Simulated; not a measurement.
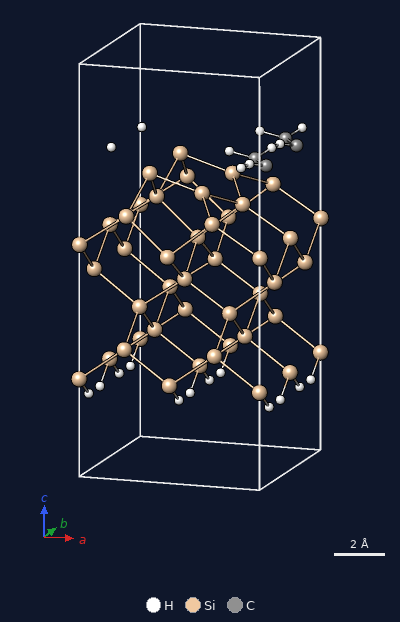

*The starting structure (ball-and-stick view of the 1 × 2 repeat of the cell, with the vacuum cut short, seen slightly off an axis). An atom can appear more than once, as a periodic image.*

## CH4Si7: geometry relaxation (part 1 of 3)

CH4Si7 (slab, 24 atoms in the cell), computed with DFT PBE+D3(BJ), scalar-relativistic, plane waves, PAW, no spin polarisation.

The structure derives from an entry of the Crystallography Open Database. The input holds or restrains some coordinates.

The input
```yaml
crystal:
  lattice:
    - [7.6671912091, 0.0, 0.0]
    - [0.0, 3.8335956045, 0.0]
    - [0.0, 0.0, 28.3426103449]
  atoms:
    - { symbol: H, position: [0.5, 0.6826517125, 0.299901805] }
    - { symbol: H, position: [0.5, 0.3173482875, 0.299901805] }
    - { symbol: H, position: [0.0, 0.3173482875, 0.299901805] }
    - { symbol: H, position: [0.0, 0.6826517125, 0.299901805] }
    - { symbol: Si, position: [0.5, 0.0, 0.3302563132] }
    - { symbol: Si, position: [0.0, 0.0, 0.3302563132] }
    - { symbol: Si, position: [0.75, 0.0, 0.3780776221] }
    - { symbol: Si, position: [0.25, 0.0, 0.3780776221] }
    - { symbol: Si, position: [0.75, 0.5, 0.425898931] }
    - { symbol: Si, position: [0.25, 0.5, 0.425898931] }
    - { symbol: Si, position: [-0.0008605963, 0.5, 0.4762601814] }
    - { symbol: Si, position: [0.500466955, 0.5, 0.4713660706] }
    - { symbol: Si, position: [0.0023852355, 0.0, 0.5261025568] }
    - { symbol: Si, position: [0.4890684531, 0.0, 0.5174949581] }
    - { symbol: Si, position: [0.2612503579, 0.0, 0.5725452656] }
    - { symbol: Si, position: [0.7371177168, 0.0, 0.5702799205] }
    - { symbol: Si, position: [0.3076112598, 0.5, 0.621580611] }
    - { symbol: Si, position: [0.5969267329, 0.5, 0.5982316033] }
    - { symbol: C, position: [-0.0477310037, 0.5, 0.6455727554] }
    - { symbol: C, position: [-0.1578505727, 0.7847402145, 0.6455727554] }
    - { symbol: H, position: [-0.0966928396, 0.2428823607, 0.6543933968] }
    - { symbol: H, position: [0.0890073003, 0.5301508017, 0.6543933968] }
    - { symbol: H, position: [-0.2945888767, 0.7545894129, 0.6543933968] }
    - { symbol: H, position: [-0.1088887368, 1.0418578539, 0.6543933968] }
basis:
  ecutwfc: 420
kpoints:
  mp_grid: { grid: [4, 8, 1] }
hamiltonian:
  xc: pbe
  dispersion: d3bj
scf:
  occupations: { method: gaussian, width: 0.05 }
output:
  forces: true
  eigenvalues: true
  write_density: true
  write_potential: true
  elf: true
  volumetric_format: npy
relax:
  adjacent_minimum: "off"
  f_tol: 0.03
  max_steps: 70
  constraints: [{ sites: [0, 1, 2, 3, 4, 5, 6, 7, 8, 9] }]
efield:
  axis: 3
  dipole_correction: true
```

Run on 4 threads of Arm Neoverse V1, 24 GiB of memory available, shared host.

Launch command:
```bash
dft run input.yaml --threads 4 --pin off --max-ram 10240MiB --backend cpu --events-out ev --progress --plain --runs-dir out
```

The program's output
```
Engine: dft, aarch64-unknown-linux-gnu
Pseudopotentials: kind: paw
Pseudopotential: H, paw, valence charge 1, recommended cutoff 420 eV (normal), H.paw
Pseudopotential: Si, paw, valence charge 4, recommended cutoff 420 eV (normal), Si.paw
Pseudopotential: C, paw, valence charge 4, recommended cutoff 420 eV (normal), C.paw
Functional definition: PBE
  parameter kappa = 0.804
  parameter beta = 0.06672455060314922
  exchange = pbe_x(kappa = kappa, mu = beta*pi^2/3)
  correlation = pbe_c(beta = beta)
Crystal: 24 atoms, lattice volume = 833.072 Å³
Basis set: ecut = 420 eV, 16311 PW (Γ), exchange–correlation on 108×54×384 points (8 copies of the dense FFT grid, shifted against one another)
Bands: 60, of which v1, the nominal top of the filled ones, is band 36 counted from 1 (35 counted from 0)
Symmetry: 1 space group operations
Space group: P1 (ITA 1), of the structure as read, at distance tolerance 9.4e-5 Å
k-points: 18 of 32 (time reversal used)
Non-local potential: H, projectors of the file, l = 0: 2, l = 1: 1
Non-local potential: Si, projectors of the file, l = 0: 2, l = 1: 2, l = 2: 2
Non-local potential: C, projectors of the file, l = 0: 2, l = 1: 2, l = 2: 1
PAW form: soft (Blöchl's): semilocal exchange-correlation on the pseudo side does not see the compensation charge
PAW one-centre angular grid: H, 110 points (default); XC on 64 Gauss nodes
PAW one-centre angular grid: Si, 110 points (default); XC on 64 Gauss nodes
PAW one-centre angular grid: C, 110 points (default); XC on 64 Gauss nodes
Initial density: superposition of atomic densities (neutral atoms: chi_scale 0, normalization atom), corrected by the library's trained network
Initial wavefunctions: pseudopotential atomic-orbital guess
Functional: x = pbe(κ = 0.804, μ = 0.2195149727645171), c = pbe(β = 0.06672455060314922)
SCF iter   1: F=—  HF=-9527.001527 eV  |F-HF|=—  |Δ(HF+E_count)|=         —  Δρ=3.87e-3  dr2=4.11e-1  ethr=1.77e-3  p=-0.029 e·Å  D=-6.37e-3 V/Å  ΔV_dip=0.18 eV  dr2_dipole=3.64e-2  V_vac-E_F(+/−)=4.17/3.99 eV  ⟨swp⟩=8.8  Hψ=6338  notcnv=0  defer=136
efield: sawtooth ramp at fractional position 0.9271 (placed from the atoms, in the widest stretch of the axis that holds none; the zero of the levels goes with the place), width 0.1000; the density the first Hamiltonian is built on has a dipole p = -0.029 e·Å; the dipole correction subtracts the counter field D = -6.37e-3 V/Å, which shifts the + side's vacuum level by +0.18 eV against the − side's; the planar-averaged density in the ramp window peaks in size at 9.7e-6 e/Å³
preconditioner: auto → Resta (q_TF=auto, 1.814 Å⁻¹)  ε∞=2.4  [insulator: Δε(μ)=0.646 eV  Ē_g=9.067 eV  σ=0.050 eV  W_gap=1.00  n_scr=74 (ndim 8)  ℏωp=10.9 eV  f_vac=0.553  D(μ)=0.00/eV (n_scr^D=0)  ε∞_Penn≈2.4  vacuum switching on, ρ_ref=6.0e-3 e/Å³]
SCF iter   2: F=—  HF=-9526.946935 eV  |F-HF|=—  |Δ(HF+E_count)|=   5.46e-2  Δρ=2.13e-3  dr2=1.65e-1  ethr=5.71e-4  p=0.086 e·Å  D=1.86e-2 V/Å  ΔV_dip=-0.53 eV  dr2_dipole=3.78e-2  V_vac-E_F(+/−)=4.12/4.65 eV  ⟨swp⟩=3.8  Hψ=1876  notcnv=0  defer=319
SCF iter   3: F=—  HF=-9526.933917 eV  |F-HF|=—  |Δ(HF+E_count)|=   1.30e-2  Δρ=1.23e-3  dr2=5.82e-2  ethr=2.29e-4  p=0.000 e·Å  D=6.64e-5 V/Å  ΔV_dip=-0.00 eV  dr2_dipole=2.25e-2  V_vac-E_F(+/−)=4.16/4.17 eV  ⟨swp⟩=3.2  Hψ=1127  notcnv=0  defer=319
SCF iter   4: F=—  HF=-9526.931453 eV  |F-HF|=—  |Δ(HF+E_count)|=   2.46e-3  Δρ=8.70e-4  dr2=2.46e-2  ethr=8.08e-5  p=0.042 e·Å  D=9.08e-3 V/Å  ΔV_dip=-0.26 eV  dr2_dipole=1.96e-3  V_vac-E_F(+/−)=4.10/4.36 eV  ⟨swp⟩=1.3  Hψ=1258  notcnv=0  defer=311
SCF iter   5: F=—  HF=-9526.929575 eV  |F-HF|=—  |Δ(HF+E_count)|=   1.88e-3  Δρ=3.89e-4  dr2=1.80e-3  ethr=3.42e-5  p=0.035 e·Å  D=7.52e-3 V/Å  ΔV_dip=-0.21 eV  dr2_dipole=2.67e-5  V_vac-E_F(+/−)=4.14/4.35 eV  ⟨swp⟩=2.0  Hψ=830  notcnv=0  defer=311
SCF iter   6: F=—  HF=-9526.929828 eV  |F-HF|=—  |Δ(HF+E_count)|=   2.53e-4  Δρ=1.51e-4  dr2=2.21e-4  ethr=2.50e-6  p=0.034 e·Å  D=7.28e-3 V/Å  ΔV_dip=-0.21 eV  dr2_dipole=1.04e-5  V_vac-E_F(+/−)=4.15/4.35 eV  ⟨swp⟩=2.5  Hψ=1254  notcnv=0  defer=311
SCF iter   7: F=—  HF=-9526.929931 eV  |F-HF|=—  |Δ(HF+E_count)|=   1.03e-4  Δρ=5.13e-5  dr2=3.57e-5  ethr=3.07e-7  p=0.032 e·Å  D=7.00e-3 V/Å  ΔV_dip=-0.20 eV  dr2_dipole=2.10e-9  V_vac-E_F(+/−)=4.15/4.35 eV  ⟨swp⟩=2.0  Hψ=1362  notcnv=0  defer=311
SCF iter   8: F=-9526.929946 eV  HF=-9526.929943 eV  |F-HF|=2.45e-6  |Δ(HF+E_count)|=   1.20e-5  Δρ=1.89e-5  dr2=3.58e-6  ethr=3.12e-8  p=0.032 e·Å  D=6.96e-3 V/Å  ΔV_dip=-0.20 eV  dr2_dipole=2.80e-11  V_vac-E_F(+/−)=4.16/4.35 eV  ⟨swp⟩=28.2  Hψ=12630  notcnv=0
WARN: dispersion: an atom stands within reach of a switch of its C6 between two reference coordination numbers of its element: through that C6 alone, e_disp changes by 0.025 eV or more while the distances to its neighbours run over a stretch of 0.05 Å that contains this geometry (sites counted from 0 in the run's list of atoms or, in a supercell that it derives, in that cell's: here a list of 24) — site 16 (Si): coordination number 3.286 (about 3.10 to 3.47 with every neighbour 0.05 Å farther or nearer), switch near 3.404 between the references 2.941 (weight 0.71) and 3.868 (weight 0.29), e_disp changing by some 0.03 eV. This is how the published method behaves, and the energy and the forces stay consistent. Where you compare this geometry's total energy with another's, compare their components.e_disp too, and, where the geometries are yours to choose, keep both on one side of the switch, which a site's coordination number tells: a relaxation that ends in reach of it can search the other side under relax.adjacent_minimum: search, except where no move that the cell, the constraints and the symmetry allow carries the atom there
SCF 1 converged in 8 iterations: F = -9526.929946 eV  dr2 = 3.58e-6
  Residual-converged pass: ⟨swp⟩=1.0  Hψ=1152  notcnv=0  max |occ|·‖R‖ = 7.0e-9 eV (tolerance 1.0e-8 eV)  dr2=3.58e-6  dr2_onsite=4.75e-8  max |Δocc| = 1.0e-14
  greatest PAW one-centre occupation: 0.685 electrons in one spin orbital (limit 2), on the Si atom at site 16 (counted from 0), in its partial waves of l = 0
relax step   1: F+E_penalty+E_count = -9526.92994570 eV  Δ(F+E_penalty+E_count) = +0.000e0 eV  max|allowed force component| = 6.243e0 eV/Å  Δτ_max = 0.0000 Å  (8 SCF iters, dr2 threshold 2.25e-5 eV, accepted)
Initial density: handed on by an earlier stage of this run
Initial wavefunctions: those handed on with the density
iter 1 solved again at ethr=8.61e-4 eV; its pass at ethr=3.10e-3 eV (dr2=6.20e-1 eV) is discarded
SCF iter   1: F=—  HF=-9528.574900 eV  |F-HF|=—  |Δ(HF+E_count)|=         —  Δρ=1.05e-2  dr2=6.48e-1  ethr=8.61e-4  p=0.032 e·Å  D=6.95e-3 V/Å  ΔV_dip=-0.20 eV  dr2_dipole=9.02e-8  V_vac-E_F(+/−)=4.15/4.35 eV  ⟨swp⟩=1.2  Hψ=4441  notcnv=0  defer=302
efield: sawtooth ramp at fractional position 0.9271 (handed on by an earlier solve), width 0.1000; the density the first Hamiltonian is built on has a dipole p = 0.032 e·Å; the dipole correction subtracts the counter field D = 6.95e-3 V/Å, which shifts the + side's vacuum level by -0.20 eV against the − side's; the planar-averaged density in the ramp window peaks in size at 1.2e-6 e/Å³
preconditioner: auto → Resta (q_TF=auto, 1.814 Å⁻¹)  ε∞=2.5  [insulator: Δε(μ)=0.576 eV  Ē_g=9.012 eV  σ=0.050 eV  W_gap=1.00  n_scr=74 (ndim 8)  ℏωp=10.9 eV  f_vac=0.550  D(μ)=0.00/eV (n_scr^D=0)  ε∞_Penn≈2.5  vacuum switching on, ρ_ref=5.9e-3 e/Å³]
SCF iter   2: F=—  HF=-9528.421429 eV  |F-HF|=—  |Δ(HF+E_count)|=   1.53e-1  Δρ=4.51e-3  dr2=1.07e-1  ethr=8.61e-4  p=0.032 e·Å  D=6.87e-3 V/Å  ΔV_dip=-0.19 eV  dr2_dipole=5.58e-3  V_vac-E_F(+/−)=4.19/4.38 eV  ⟨swp⟩=2.0  Hψ=1492  notcnv=0  defer=302
SCF iter   3: F=—  HF=-9528.433573 eV  |F-HF|=—  |Δ(HF+E_count)|=   1.21e-2  Δρ=2.15e-3  dr2=2.33e-1  ethr=1.49e-4  p=-0.035 e·Å  D=-7.57e-3 V/Å  ΔV_dip=0.21 eV  dr2_dipole=6.92e-2  V_vac-E_F(+/−)=4.36/4.15 eV  ⟨swp⟩=3.1  Hψ=1605  notcnv=0  defer=313  recentre
SCF iter   4: F=—  HF=-9528.410502 eV  |F-HF|=—  |Δ(HF+E_count)|=   2.31e-2  Δρ=8.75e-4  dr2=1.65e-2  ethr=1.49e-4  p=0.039 e·Å  D=8.43e-3 V/Å  ΔV_dip=-0.24 eV  dr2_dipole=4.77e-3  V_vac-E_F(+/−)=4.17/4.41 eV  ⟨swp⟩=2.0  Hψ=1294  notcnv=0  defer=317
SCF iter   5: F=—  HF=-9528.409482 eV  |F-HF|=—  |Δ(HF+E_count)|=   1.02e-3  Δρ=4.04e-4  dr2=1.81e-3  ethr=2.29e-5  p=0.022 e·Å  D=4.71e-3 V/Å  ΔV_dip=-0.13 eV  dr2_dipole=2.82e-4  V_vac-E_F(+/−)=4.18/4.31 eV  ⟨swp⟩=2.0  Hψ=917  notcnv=0  defer=317
SCF iter   6: F=—  HF=-9528.409429 eV  |F-HF|=—  |Δ(HF+E_count)|=   5.31e-5  Δρ=1.06e-4  dr2=1.83e-4  ethr=2.51e-6  p=0.029 e·Å  D=6.35e-3 V/Å  ΔV_dip=-0.18 eV  dr2_dipole=2.98e-6  V_vac-E_F(+/−)=4.16/4.34 eV  ⟨swp⟩=1.9  Hψ=1311  notcnv=0  defer=316
SCF iter   7: F=-9528.409424 eV  HF=-9528.409430 eV  |F-HF|=6.17e-6  |Δ(HF+E_count)|=   1.19e-6  Δρ=3.86e-5  dr2=2.39e-5  ethr=1.39e-7  p=0.029 e·Å  D=6.39e-3 V/Å  ΔV_dip=-0.18 eV  dr2_dipole=4.50e-7  V_vac-E_F(+/−)=4.15/4.33 eV  ⟨swp⟩=24.5  Hψ=12557  notcnv=0
SCF 2 converged in 7 iterations: F = -9528.409424 eV  dr2 = 2.39e-5
  greatest PAW one-centre occupation: 0.688 electrons in one spin orbital (limit 2), on the C atom at site 18 (counted from 0), in its partial waves of l = 0
relax step   2: F+E_penalty+E_count = -9528.40942432 eV  Δ(F+E_penalty+E_count) = -1.479e0 eV  max|allowed force component| = 2.375e0 eV/Å  Δτ_max = 0.1997 Å  (7 SCF iters, dr2 threshold 1.00e-4 eV, accepted)
[... from here on the SCF iterations and repeated set-up lines of each step are left out, up to the last step ...]
SCF 3 converged in 7 iterations: F = -9529.123483 eV  dr2 = 1.96e-5
relax step   3: F+E_penalty+E_count = -9529.12348271 eV  Δ(F+E_penalty+E_count) = -7.141e-1 eV  max|allowed force component| = 9.563e-1 eV/Å  Δτ_max = 0.1903 Å  (7 SCF iters, dr2 threshold 1.00e-4 eV, accepted)
SCF 4 converged in 7 iterations: F = -9529.667167 eV  dr2 = 7.56e-6
relax step   4: F+E_penalty+E_count = -9529.66716741 eV  Δ(F+E_penalty+E_count) = -5.437e-1 eV  max|allowed force component| = 1.330e0 eV/Å  Δτ_max = 0.1947 Å  (7 SCF iters, dr2 threshold 1.00e-4 eV, accepted)
SCF 5 converged in 6 iterations: F = -9530.109033 eV  dr2 = 4.35e-5
relax step   5: F+E_penalty+E_count = -9530.10903312 eV  Δ(F+E_penalty+E_count) = -4.419e-1 eV  max|allowed force component| = 1.395e0 eV/Å  Δτ_max = 0.1946 Å  (6 SCF iters, dr2 threshold 1.00e-4 eV, accepted)
SCF 6 converged in 7 iterations: F = -9530.382468 eV  dr2 = 9.78e-6
relax step   6: F+E_penalty+E_count = -9530.38246808 eV  Δ(F+E_penalty+E_count) = -2.734e-1 eV  max|allowed force component| = 1.159e0 eV/Å  Δτ_max = 0.1947 Å  (7 SCF iters, dr2 threshold 1.00e-4 eV, accepted)
SCF 7 converged in 7 iterations: F = -9530.576737 eV  dr2 = 1.48e-5
relax step   7: F+E_penalty+E_count = -9530.57673711 eV  Δ(F+E_penalty+E_count) = -1.943e-1 eV  max|allowed force component| = 2.251e-1 eV/Å  Δτ_max = 0.1948 Å  (7 SCF iters, dr2 threshold 1.00e-4 eV, accepted)
SCF 8 converged in 8 iterations: F = -9530.689685 eV  dr2 = 2.29e-6
relax step   8: F+E_penalty+E_count = -9530.68968525 eV  Δ(F+E_penalty+E_count) = -1.129e-1 eV  max|allowed force component| = 1.684e-1 eV/Å  Δτ_max = 0.2000 Å  (8 SCF iters, dr2 threshold 3.17e-6 eV, accepted)
SCF 9 converged in 10 iterations: F = -9530.774244 eV  dr2 = 2.44e-8
relax step   9: F+E_penalty+E_count = -9530.77424431 eV  Δ(F+E_penalty+E_count) = -8.456e-2 eV  max|allowed force component| = 2.401e-1 eV/Å  Δτ_max = 0.1948 Å  (10 SCF iters, dr2 threshold 1.77e-6 eV, accepted)
SCF 10 converged in 7 iterations: F = -9530.842528 eV  dr2 = 1.34e-5
relax step  10: F+E_penalty+E_count = -9530.84252799 eV  Δ(F+E_penalty+E_count) = -6.828e-2 eV  max|allowed force component| = 1.849e-1 eV/Å  Δτ_max = 0.1941 Å  (7 SCF iters, dr2 threshold 3.23e-5 eV, accepted)
SCF 11 converged in 8 iterations: F = -9530.891590 eV  dr2 = 1.74e-6
relax step  11: F+E_penalty+E_count = -9530.89159021 eV  Δ(F+E_penalty+E_count) = -4.906e-2 eV  max|allowed force component| = 2.620e-1 eV/Å  Δτ_max = 0.1948 Å  (8 SCF iters, dr2 threshold 2.03e-5 eV, accepted)
SCF 12 converged in 7 iterations: F = -9530.936901 eV  dr2 = 1.03e-5
relax step  12: F+E_penalty+E_count = -9530.93690128 eV  Δ(F+E_penalty+E_count) = -4.531e-2 eV  max|allowed force component| = 3.889e-1 eV/Å  Δτ_max = 0.1991 Å  (7 SCF iters, dr2 threshold 4.07e-5 eV, accepted)
SCF 13 converged in 6 iterations: F = -9530.976722 eV  dr2 = 7.74e-5
relax step  13: F+E_penalty+E_count = -9530.97672248 eV  Δ(F+E_penalty+E_count) = -3.982e-2 eV  max|allowed force component| = 3.197e-1 eV/Å  Δτ_max = 0.1946 Å  (6 SCF iters, dr2 threshold 1.00e-4 eV, accepted)
SCF 14 converged in 7 iterations: F = -9531.009727 eV  dr2 = 1.77e-5
```
